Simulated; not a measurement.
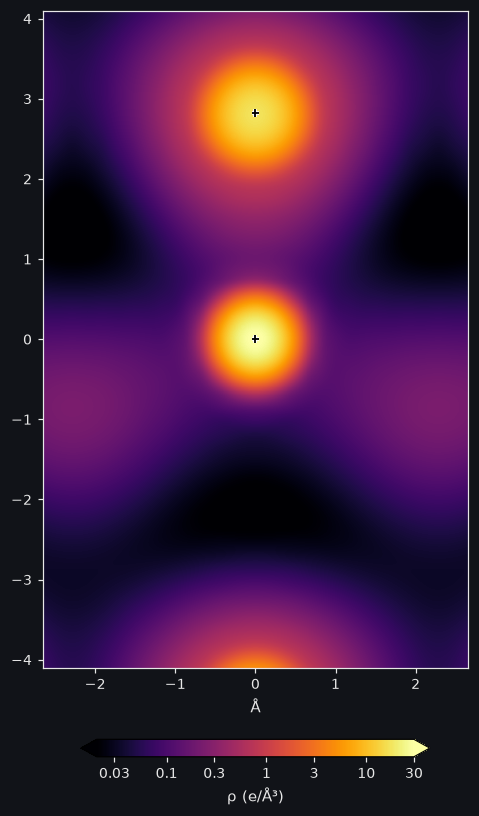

The valence charge density (pseudo) on a plane through atoms (crosses mark nuclei in the plane).

Theory: DFT PBE, scalar-relativistic, plane waves, PAW.

Candidates:
A. MgTe, a = 4.61 Å, b = 4.61 Å, c = 7.50 Å, α = 90.00°, β = 90.00°, γ = 120.00°. Space group P6₃mc.
B. InGaAs₂, a = 4.21 Å, b = 4.21 Å, c = 6.00 Å, α = 90.00°, β = 90.00°, γ = 90.00°. Space group P-4m2; a structure from a database of computed crystals, not necessarily the ambient phase.

Which system is this?

Candidate A: MgTe on the (100) plane of the conventional cell, which holds Mg and Te. Mg–Te (2.82 Å): ρ at the midpoint is about 0.3 e/Å³.

Time and hardware: of two timed runs behind this (inputs of 4 atoms), the shorter needed 38 s of wall time and the longer 41 s, on one thread of Arm Neoverse V2. The hosts were shared with other jobs. The program was a development build.
